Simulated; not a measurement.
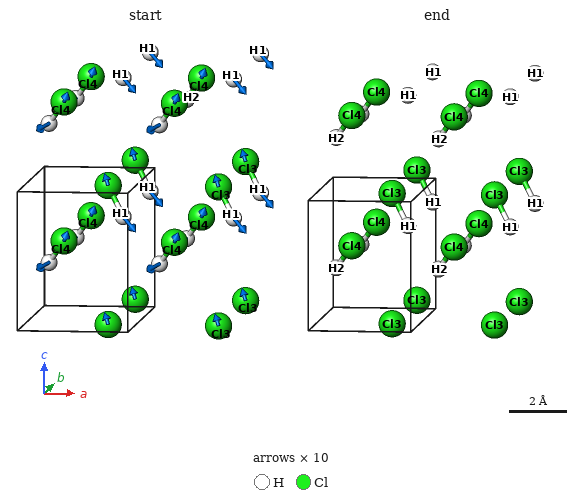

The structure of crystalline HCl (set up in Cmc2_1) before (left) and after (right) a relaxation, at one scale. The blue arrows give the displacements (the part carried along by the change of the cell is left out), magnified 10 times.

The picture is a ball-and-stick view of the cell of the calculation, repeated 2 × 2 × 2 with one cell outlined, seen slightly off an axis.

Case: relaxed again under DFT LDA, scalar-relativistic, plane waves, PAW.

Method: DFT LDA, scalar-relativistic, plane waves, PAW. Settings: plane-wave cutoff 420 eV; k-point mesh 6 × 6 × 4; occupations gaussian; smearing width 0.02 eV; no spin polarisation; cell and atoms relaxed; force threshold 0.005 eV/Å; at most 50 steps.

Q: Summarise the run.

A: The largest moves relative to the cell, 0.088 Å, are those of H1 and H2. H1 goes along [2 −2 −1]. Largest moves by element: H 0.088 Å, Cl 0.049 Å. The volume changes by −19.3 %, with a = b 3.936 → 3.652 Å (−7.2 %), c 5.094 → 4.772 Å (−6.3 %), γ 78.9° → 79.3°. Some distances before and after: H1–Cl3 1.322 → 1.367 Å. The space group stays Cmc2_1 (No. 36). The energy falls by 24.2 meV per atom in 6 accepted moves (8 points after the start). Largest force component: 0.23 eV/Å at the start, 0.00091 eV/Å at the end. Pressure: −0.91 GPa at the start and −0.01 GPa at the end. The SCF was repeated twice at an unchanged geometry on a basis and grid sized afresh for the cell, which shifted the energy by 0.8 meV per atom at most.

Time and hardware: the LDA cell relaxation behind this (4 atoms in its input) took 34 s on one thread of Arm Neoverse V1. Launch command: `dft run input.yaml --threads 1 --pin off --max-ram 2560MiB --backend cpu --events-out ev --progress --plain --runs-dir out`. The host was shared, and the program was a development build.
